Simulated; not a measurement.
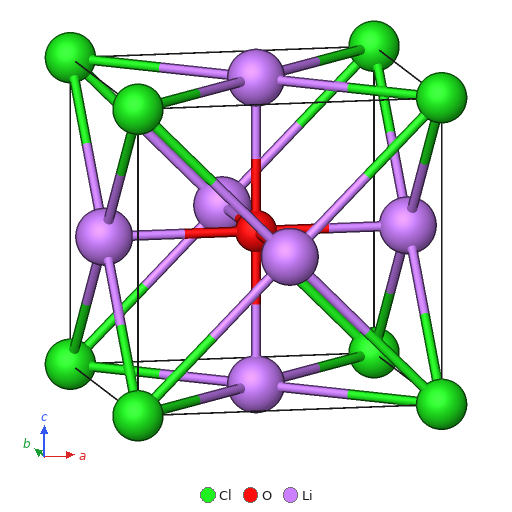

System: Li₃ClO, space group Pm-3m (No. 221). The picture shows the cell.

Structure:
```yaml
crystal:
  lattice:
    - [3.90834, 0.00000, 0.00000]
    - [0.00000, 3.90834, 0.00000]
    - [0.00000, 0.00000, 3.90834]
  atoms:
    - { symbol: Cl, position: [0.00000, 0.00000, 0.00000] }
    - { symbol: O, position: [0.50000, 0.50000, 0.50000] }
    - { symbol: Li, position: [0.50000, 0.50000, 0.00000] }
    - { symbol: Li, position: [0.50000, 0.00000, 0.50000] }
    - { symbol: Li, position: [0.00000, 0.50000, 0.50000] }
```

How it was computed, with an electronic-structure code: Born effective charges by linear response at the zone centre, in units of the proton charge, Cartesian axes of the given cell; plane-wave DFT, no spin polarisation. Level: PBE.

```json
{"setting": "k mesh", "value": "6×6×6"}
{"setting": "occupations", "value": "fixed"}
{"setting": "potentials", "value": "built-in PAW"}
{"setting": "wave cutoff", "value": "420 eV"}
{"setting": "density cutoff", "value": "1680 eV"}
{"setting": "program settings", "value": "xc grid level 2, xc grid task dfpt_response"}
```

Predict the mean Born effective charge of each atom. The cases: Cl; O; Li 1; Li 2; Li 3.

The largest in size is that of O, −2.00 e, and the charges add up to 0.00 e. The diagonal components of each atom differ by at most 0.12 e.

```csv
atom,mean Born effective charge (e),Born charge xx (e),Born charge zz (e)
Cl,-1.291,-1.291,-1.291
O,-1.997,-1.997,-1.997
Li 1,1.096,1.135,1.018
Li 2,1.096,1.135,1.135
Li 3,1.096,1.018,1.135
```

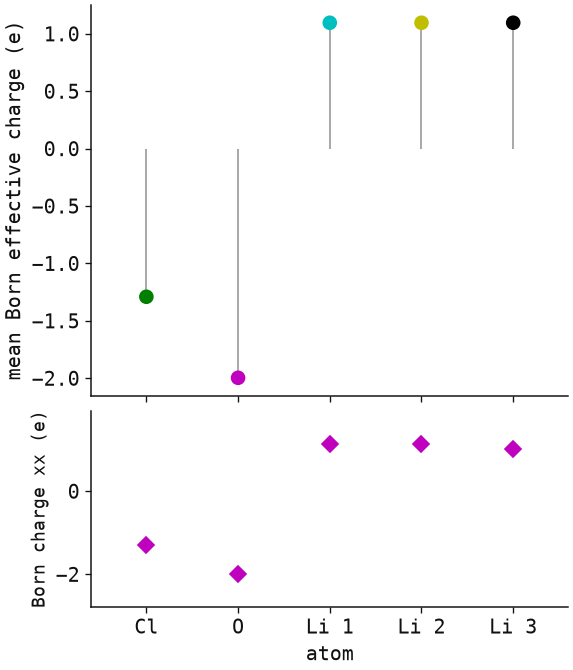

Cost: a run of the PBE phonon calculation behind this took 32 s (wall time) on one thread of Intel Xeon at 2.3 GHz, with a peak memory of 0.65 GiB. Launch command: `dft run input.yaml --threads 1 --pin off --max-ram 3584MiB --backend cpu --events-out ev --progress --plain --runs-dir out`. The host was shared, so the time is rough. The program was a development build.
